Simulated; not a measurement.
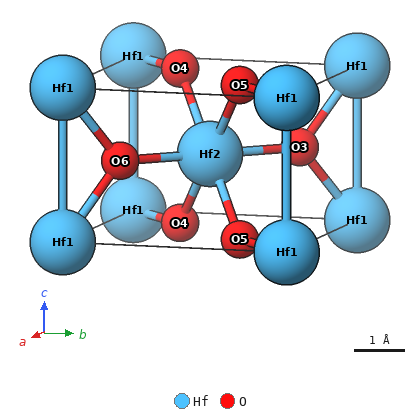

**Figure 1.** The input geometry of the first run (ball-and-stick view of the cell of the calculation, seen slightly off an axis; atoms are numbered from 1 in the order of the input). An atom can appear more than once, as a periodic image.

# What a change does: single-point calculation on HfO2

System: HfO2 (P4₂/mnm, 6 atoms in the cell).
Method of the first run: DFT PBEsol, scalar-relativistic, plane waves, PAW, PAW set soft_1, no spin polarisation.

The structure derives from a Materials Project entry. Text and figures count atoms from 1; the logs count them from 0 in places.

## The input, the first run
```yaml
crystal:
  lattice:
    - [4.7501094231, 0.0, 0.0]
    - [0.0, 4.7501094231, 0.0]
    - [0.0, 0.0, 3.1565728427]
  atoms:
    - { symbol: Hf, position: [0.0, 0.0, 0.0] }
    - { symbol: Hf, position: [0.5, 0.5, 0.5] }
    - { symbol: O, position: [0.1949828631, 0.8050171369, 0.5] }
    - { symbol: O, position: [0.3050171369, 0.3050171369, 0.0] }
    - { symbol: O, position: [0.6949828631, 0.6949828631, 0.0] }
    - { symbol: O, position: [0.8050171369, 0.1949828631, 0.5] }
basis:
  ecutwfc: 520.0
kpoints:
  mp_grid: { grid: [6, 6, 8] }
hamiltonian:
  xc: pbesol
  pseudopotentials: { kind: paw, paw: { folder: soft_1 } }
scf:
  occupations: { method: gaussian, width: 0.05 }
output:
  forces: true
  stress: true
  eigenvalues: true
```

Launched with:
```bash
dft run input.yaml --threads 2 --pin off --max-ram 4096MiB --backend cpu --events-out ev --progress --plain --runs-dir out
```

Hardware: 2 threads of Arm Neoverse N1, 98 GiB of memory available, shared host.

## Output, shortened to warnings, some set-up lines, iterations and results (the first run)
```
Warning: [file] the record states the generating functional pbe (its physics header spells it `PBE`), which answers neither for hamiltonian.xc's functional nor for the pbesol family's — results may be inconsistent (PPs are generated against a specific XC)
Warning: [file] the record states the generating functional pbe (its physics header spells it `PBE`), which answers neither for hamiltonian.xc's functional nor for the pbesol family's — results may be inconsistent (PPs are generated against a specific XC)
Basis set: ecut = 520 eV, 1931 PW (Γ), exchange–correlation on 72×72×48 points (8 copies of the dense FFT grid, shifted against one another)
Symmetry: 16 space group operations
k-points: 50 of 288
Initial density: superposition of atomic densities (chi_scale 0.1, normalization cell, long waves kept (reshape's long-wave potential 0.00 eV rms))
[...]
SCF iter   1: F=—  HF=-33453.274811 eV  |F-HF|=—  |Δ(HF+E_count)|=         —  Δρ=8.93e-2  dr2=4.80e0  ethr=3.10e-3  ⟨swp⟩=5.5  Hψ=7364  notcnv=0  defer=3
SCF iter   2: F=—  HF=-33452.122926 eV  |F-HF|=—  |Δ(HF+E_count)|=    1.15e0  Δρ=4.22e-2  dr2=1.24e0  ethr=3.10e-3  ⟨swp⟩=2.8  Hψ=4932  notcnv=0  defer=94
SCF iter   3: F=—  HF=-33451.788704 eV  |F-HF|=—  |Δ(HF+E_count)|=   3.34e-1  Δρ=2.24e-2  dr2=3.32e-1  ethr=1.64e-3  ⟨swp⟩=2.0  Hψ=3997  notcnv=0  defer=94
SCF iter   4: F=—  HF=-33451.644555 eV  |F-HF|=—  |Δ(HF+E_count)|=   1.44e-1  Δρ=7.78e-3  dr2=3.09e-2  ethr=4.37e-4  ⟨swp⟩=3.0  Hψ=4703  notcnv=0  defer=89
SCF iter   5: F=—  HF=-33451.663782 eV  |F-HF|=—  |Δ(HF+E_count)|=   1.92e-2  Δρ=3.91e-3  dr2=1.05e-2  ethr=4.06e-5  ⟨swp⟩=2.0  Hψ=4201  notcnv=0  defer=87
SCF iter   6: F=—  HF=-33451.659497 eV  |F-HF|=—  |Δ(HF+E_count)|=   4.29e-3  Δρ=7.15e-4  dr2=3.49e-4  ethr=1.38e-5  ⟨swp⟩=2.0  Hψ=4262  notcnv=0  defer=37
SCF iter   7: F=—  HF=-33451.660251 eV  |F-HF|=—  |Δ(HF+E_count)|=   7.53e-4  Δρ=4.34e-4  dr2=1.17e-4  ethr=4.59e-7  ⟨swp⟩=2.0  Hψ=4140  notcnv=0  defer=37
SCF iter   8: F=—  HF=-33451.660281 eV  |F-HF|=—  |Δ(HF+E_count)|=   3.04e-5  Δρ=6.57e-5  dr2=3.05e-6  ethr=1.54e-7  ⟨swp⟩=2.0  Hψ=4108  notcnv=0  defer=37
SCF iter   9: F=—  HF=-33451.660286 eV  |F-HF|=—  |Δ(HF+E_count)|=   4.61e-6  Δρ=1.23e-5  dr2=1.13e-7  ethr=4.01e-9  ⟨swp⟩=2.1  Hψ=4090  notcnv=0  defer=37
SCF iter  10: F=-33451.660286 eV  HF=-33451.660286 eV  |F-HF|=2.09e-9  |Δ(HF+E_count)|=   9.18e-8  Δρ=2.39e-6  dr2=3.39e-9  ethr=1.32e-10  ⟨swp⟩=9.3  Hψ=9688  notcnv=0
SCF 1 converged in 10 iterations: F = -33451.660286 eV  dr2 = 3.39e-9
SCF converged after 10 iterations
Free energy (F): -33451.660286 eV
Harris-Foulkes:  -33451.660286 eV  (|F-HF|=2.09e-9)
Internal energy: -33451.660286 eV  (E = F + TS)
E sigma→0 (E₀):  -33451.660286 eV
Fermi energy:    14.143310 eV
--- Per-component energies (eV) ---
  E_band       = -134.957528
  E_kinetic    = 1491.320453
  E_local      = -15218.926119  (includes V_loc(G=0)·N_el)
  E_nonlocal   = 357.324867
  E_hartree    = 7212.990494
  E_xc         = -812.785393
  E_vxc        = -873.228259  (∫ρ·V_xc dr)
  E_paw        = -15792.004757  (= ΣΔE_a)
  E_vpaw       = -317.431504  (= ΣTr[D̂ρ^β])
  E_aug_tail   = 0.000839  (compensation charges beyond the density's cutoff)
  E_ewald      = -10692.223933
  E_core_change = 2.643264  (= ΣΔE_core)
  E_smearing   = -0.000000  (= −TS)
  E_closure    = 0.000000  (closes the sum)
  Σ components = -33451.660286   (vs F -33451.660286, Δ=0.00e0)
--- Forces (eV/Å), atoms counted from 1 ---
  atom   1  Hf     0.00000000    -0.00000000    -0.00000000
  atom   2  Hf    -0.00000000    -0.00000000    -0.00000000
  atom   3  O      0.12525182    -0.12525182    -0.00000000
  atom   4  O     -0.12525182    -0.12525182    -0.00000000
  atom   5  O      0.12525182     0.12525182     0.00000000
  atom   6  O     -0.12525182     0.12525182     0.00000000
  max |Σ_I F_I| component: 5.36e-29 eV/Å
--- Stress (GPa, compression-positive) ---
       11.694786       0.000000       0.000000
        0.000000      11.694786       0.000000
        0.000000       0.000000      15.209163
  P = ⅓ Tr σ = 12.8662 GPa (128.662 kbar)
```

For the second run the input was changed thus:
```diff
-  ecutwfc: 520.0
+  ecutwfc: "500 eV"
+  xc_grid: 2
```

Predict how the results change.

The free energy of the second run is 0.11 meV per atom higher, which measures how much it depends on this numerical setting. More plane waves can only lower the energy of a fixed Hamiltonian, so the higher cutoff gives the lower value. The number of SCF iterations is the same. The plane waves at Γ go from 1931 to 1835.

## Output, shortened to warnings, some set-up lines, iterations and results (the second run)
```
Warning: [file] the record states the generating functional pbe (its physics header spells it `PBE`), which answers neither for hamiltonian.xc's functional nor for the pbesol family's — results may be inconsistent (PPs are generated against a specific XC)
Warning: [file] the record states the generating functional pbe (its physics header spells it `PBE`), which answers neither for hamiltonian.xc's functional nor for the pbesol family's — results may be inconsistent (PPs are generated against a specific XC)
Basis set: ecut = 500 eV, 1835 PW (Γ), exchange–correlation on 72×72×48 points (8 copies of the dense FFT grid, shifted against one another)
Symmetry: 16 space group operations
k-points: 50 of 288
Initial density: superposition of atomic densities (chi_scale 0.1, normalization cell, long waves kept (reshape's long-wave potential 0.00 eV rms))
[...]
SCF iter   1: F=—  HF=-33453.273312 eV  |F-HF|=—  |Δ(HF+E_count)|=         —  Δρ=8.93e-2  dr2=4.80e0  ethr=3.10e-3  ⟨swp⟩=5.8  Hψ=7353  notcnv=0  defer=4
SCF iter   2: F=—  HF=-33452.122562 eV  |F-HF|=—  |Δ(HF+E_count)|=    1.15e0  Δρ=4.22e-2  dr2=1.24e0  ethr=3.10e-3  ⟨swp⟩=2.6  Hψ=4863  notcnv=0  defer=94
SCF iter   3: F=—  HF=-33451.788197 eV  |F-HF|=—  |Δ(HF+E_count)|=   3.34e-1  Δρ=2.24e-2  dr2=3.32e-1  ethr=1.64e-3  ⟨swp⟩=2.0  Hψ=3997  notcnv=0  defer=94
SCF iter   4: F=—  HF=-33451.643946 eV  |F-HF|=—  |Δ(HF+E_count)|=   1.44e-1  Δρ=7.76e-3  dr2=3.08e-2  ethr=4.37e-4  ⟨swp⟩=2.9  Hψ=4663  notcnv=0  defer=89
SCF iter   5: F=—  HF=-33451.662979 eV  |F-HF|=—  |Δ(HF+E_count)|=   1.90e-2  Δρ=3.90e-3  dr2=1.04e-2  ethr=4.05e-5  ⟨swp⟩=2.0  Hψ=4192  notcnv=0  defer=87
SCF iter   6: F=—  HF=-33451.658848 eV  |F-HF|=—  |Δ(HF+E_count)|=   4.13e-3  Δρ=7.07e-4  dr2=3.44e-4  ethr=1.37e-5  ⟨swp⟩=2.0  Hψ=4252  notcnv=0  defer=37
SCF iter   7: F=—  HF=-33451.659584 eV  |F-HF|=—  |Δ(HF+E_count)|=   7.36e-4  Δρ=4.30e-4  dr2=1.15e-4  ethr=4.53e-7  ⟨swp⟩=2.0  Hψ=4131  notcnv=0  defer=37
SCF iter   8: F=—  HF=-33451.659613 eV  |F-HF|=—  |Δ(HF+E_count)|=   2.95e-5  Δρ=6.46e-5  dr2=3.04e-6  ethr=1.51e-7  ⟨swp⟩=2.0  Hψ=4108  notcnv=0  defer=37
SCF iter   9: F=—  HF=-33451.659646 eV  |F-HF|=—  |Δ(HF+E_count)|=   3.23e-5  Δρ=1.20e-5  dr2=1.06e-7  ethr=4.00e-9  ⟨swp⟩=2.6  Hψ=4009  notcnv=0  defer=37
SCF iter  10: F=-33451.659646 eV  HF=-33451.659646 eV  |F-HF|=1.80e-9  |Δ(HF+E_count)|=   9.00e-8  Δρ=2.32e-6  dr2=3.09e-9  ethr=1.32e-10  ⟨swp⟩=8.9  Hψ=9655  notcnv=0
SCF 1 converged in 10 iterations: F = -33451.659646 eV  dr2 = 3.09e-9
SCF converged after 10 iterations
Free energy (F): -33451.659646 eV
Harris-Foulkes:  -33451.659646 eV  (|F-HF|=1.80e-9)
Internal energy: -33451.659646 eV  (E = F + TS)
E sigma→0 (E₀):  -33451.659646 eV
Fermi energy:    14.143321 eV
--- Per-component energies (eV) ---
  E_band       = -134.937849
  E_kinetic    = 1491.311458
  E_local      = -15218.905808  (includes V_loc(G=0)·N_el)
  E_nonlocal   = 357.301806
  E_hartree    = 7212.973300
  E_xc         = -812.782360
  E_vxc        = -873.224314  (∫ρ·V_xc dr)
  E_paw        = -15791.978439  (= ΣΔE_a)
  E_vpaw       = -317.371179  (= ΣTr[D̂ρ^β])
  E_aug_tail   = 0.001067  (compensation charges beyond the density's cutoff)
  E_ewald      = -10692.223933
  E_core_change = 2.643264  (= ΣΔE_core)
  E_smearing   = -0.000000  (= −TS)
  E_closure    = -0.000000  (closes the sum)
  Σ components = -33451.659646   (vs F -33451.659646, Δ=0.00e0)
--- Forces (eV/Å), atoms counted from 1 ---
  atom   1  Hf     0.00000000    -0.00000000    -0.00000000
  atom   2  Hf    -0.00000000    -0.00000000    -0.00000000
  atom   3  O      0.12528240    -0.12528240    -0.00000000
  atom   4  O     -0.12528240    -0.12528240    -0.00000000
  atom   5  O      0.12528240     0.12528240     0.00000000
  atom   6  O     -0.12528240     0.12528240     0.00000000
  max |Σ_I F_I| component: 8.33e-17 eV/Å
--- Stress (GPa, compression-positive) ---
       11.698111       0.000000       0.000000
        0.000000      11.698111       0.000000
        0.000000       0.000000      15.212971
  P = ⅓ Tr σ = 12.8697 GPa (128.697 kbar)
```

## The two runs side by side

| quantity | the first run | the second run |
| --- | --- | --- |
| outcome | converged | converged |
| free energy per atom (eV) | −5575.2767 | −5575.2766 |
| gap on the mesh (eV) | 4.08 | 4.08 |
| pressure (GPa) | 12.87 | 12.87 |
| largest force (eV/Å) | 0.177 | 0.177 |
| SCF iterations | 10 | 10 |
| irreducible k-points | 50 | 50 |
| plane waves at Γ | 1931 | 1835 |
| wall time (shared host) | 14 s | 14 s |

For both runs: Warnings: the PAW datasets were made with another functional. Spin–orbit coupling is left out, which matters for Hf. The cell is under a pressure of 12.9 GPa at this level, so it is not at its volume of zero pressure.
